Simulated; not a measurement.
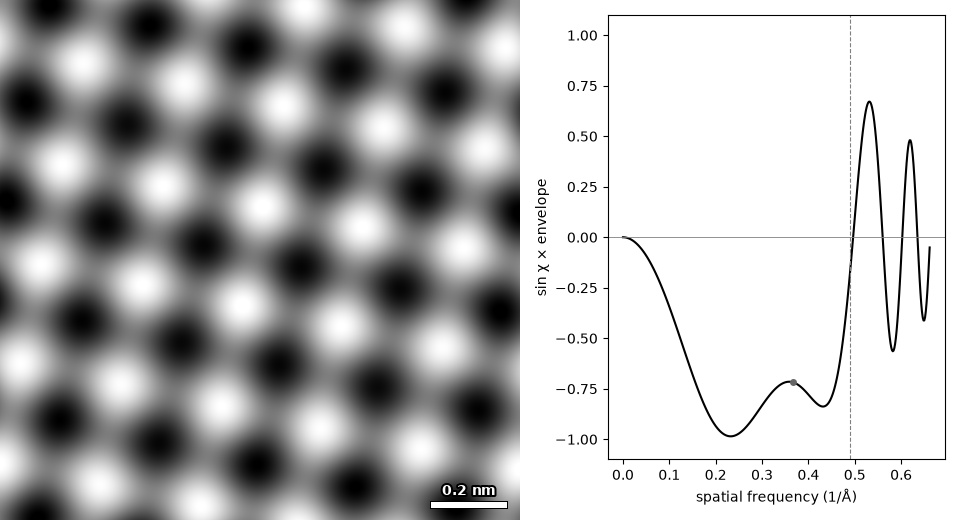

HRTEM-like image of InP (Fm-3m, No. 225) along [001]. Simulated in the weak-phase-object approximation with neutral-atom potentials: 200 kV, Cs = 0.60 mm, defocus −465 Å (negative is underfocus), defocus spread 40 Å, aperture 0.49 1/Å. Model: a calculation's input that goes back to an entry of the Crystallography Open Database (an earlier step may have relaxed or displaced it).

The plot gives the contrast transfer function, the aperture (dashed) and the crystal's spatial frequencies that carry visible contrast (dots).

### Do the atom columns appear dark or bright, and why?

Dark. With positive Cs and underfocus sin χ is negative over the pass band, so the strongest columns (In + P) come out darker than the background.

### What point resolution do these settings give, and which lattice spacings pass?

About 2.1 Å (0.66 |Cs|^(1/4) λ^(3/4) with λ = 0.0251 Å). The spacings that carry visible contrast are {200} at 2.73 Å.

The PBEsol single point behind this (2 atoms in its input) took 3.3 s (wall time) on 4 threads (processor not recorded). The program was a development build.
